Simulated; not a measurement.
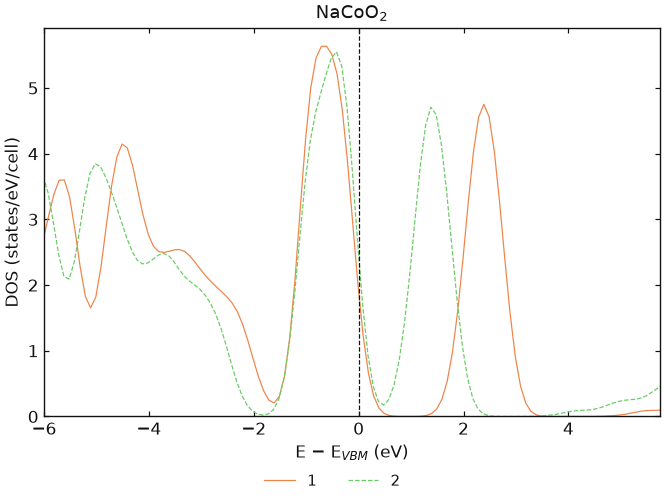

Total densities of states of NaCoO2, space group R-3m (No. 166), 4 atoms in the primitive cell, relaxed with r2SCAN (a = 2.882 Å, c = 15.481 Å (hexagonal axes)), by two methods on the same cell. The DOS curves are built from the levels of the k mesh with Gaussians 0.55 eV wide, which also blur the band edges; ripples of that width can come from the mesh. Each is counted from its own valence-band top.

### Which curve is which? The methods: LDA, r2SCAN.

1 is r2SCAN; 2 is LDA. r2SCAN gives a gap of 1.77 eV and LDA gives a gap of 0.75 eV.

Settings. r2SCAN: built-in PAW set, no spin polarisation, no spin-orbit coupling, 10×10×10 k mesh, 500 eV cutoff, fixed occupations. LDA: built-in PAW set, no spin polarisation, no spin-orbit coupling, 10×10×10 k mesh, 420 eV cutoff, fixed occupations.

Gaps are the smallest over all k points computed. The cell is at −0 GPa in r2SCAN and −9 GPa in LDA. The PAW data sets were made with another functional. LDA, GGA and most meta-GGA functionals understate gaps.

Wall time of the runs with 4 atoms in the input: LDA single point, 4.1 s on 4 threads of Arm Neoverse N1; r2SCAN single point, 8.4 s on 2 threads of Arm Neoverse V1. The times give a sense of scale, and aren't a controlled comparison. The hosts were shared, so the times are rough. The program was a development build.
